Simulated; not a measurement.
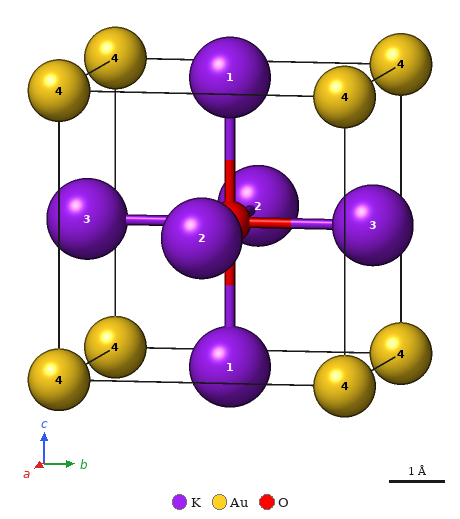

This is crystalline K$_{3}$AuO (set up in Pm-3m). Style: ball-and-stick. Shown: the cell of the calculation, slightly off an axis.

These are results of DFT PBE, scalar-relativistic, plane waves, PAW, not measurements. (plane-wave cutoff 420 eV; k-point mesh 8 × 8 × 8; occupations gaussian; smearing width 0.02 eV; no spin polarisation)

Now this is done to it. All lengths are scaled by −4.2 % (volume −12.0 %), the atoms keeping their fractional coordinates. No relaxation follows.

Input
```yaml
crystal:
  lattice:
    - [5.0928948818, 0.0, 0.0]
    - [0.0, 5.0928948818, 0.0]
    - [0.0, 0.0, 5.0928948818]
  atoms:
    - { symbol: K, position: [0.5, 0.5, 0.0] }
    - { symbol: K, position: [0.0, 0.5, 0.5] }
    - { symbol: K, position: [0.5, 0.0, 0.5] }
    - { symbol: Au, position: [0.0, 0.0, 0.0] }
    - { symbol: O, position: [0.5, 0.5, 0.5] }
basis:
  ecutwfc: 420
kpoints:
  mp_grid: { grid: [8, 8, 8] }
hamiltonian:
  xc: pbe
scf:
  occupations: { method: gaussian, width: 0.02 }
output:
  forces: true
  stress: true
  eigenvalues: true
```

**Predict the response.**

Energy change: +31.8 meV per atom. The pressure goes from 0.0 to 3.2 GPa. All forces vanish by symmetry. Near-neighbour distances before and after: K–O 2.657 → 2.546 Å. The space group stays Pm-3m (No. 221).

Drawn alike, the variant:

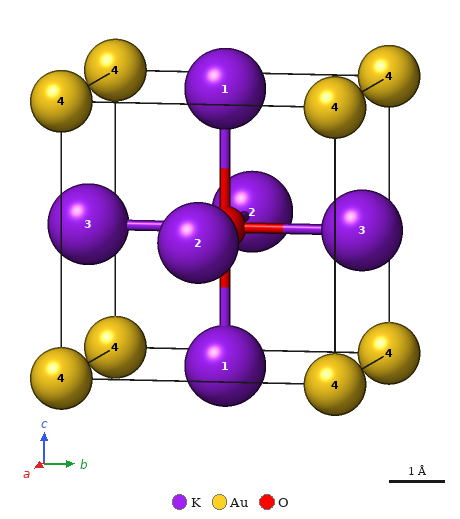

Wall-clock times with 5 atoms in the input: PBE single point, 9 s; PBE cell relaxation, 64 s. They ran on one thread (processor not recorded). This isn't a like-for-like benchmark. The program was a development build.
